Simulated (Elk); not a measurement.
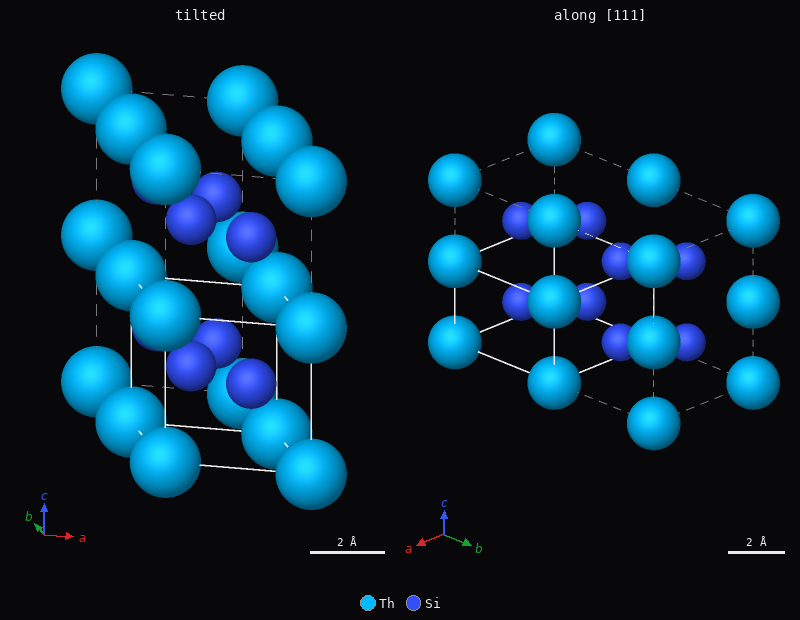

The image is a spheres-only drawing of a crystal, viewed slightly off an axis and along [111]. The conventional unit cell (solid box) is repeated to 1×2×2 cells.

Explain the picture.

It has the composition ThSi₂. Space group: P6/mmm (No. 191). Lattice: primitive hexagonal. The arrangement is known as AlB₂ type. It has 3 atoms to the cell (1 Th, 2 Si). The Th atoms are each bonded to twelve Si at about 3.2 Å. Si bonds to six Th and three Si (about 3.2 Å to Th, 2.4 Å to Si).

The cell started as a structure as deposited in the Crystallography Open Database. Earlier steps of the study may have refined or changed the cell and positions. A calculation with Elk used it as input.

The Elk run behind this (3 atoms in its input) needed 5.6 min (wall time) on one thread of Arm Neoverse V1. The command was `OMP_NUM_THREADS=1 elk`. The host was shared, so the time is rough.
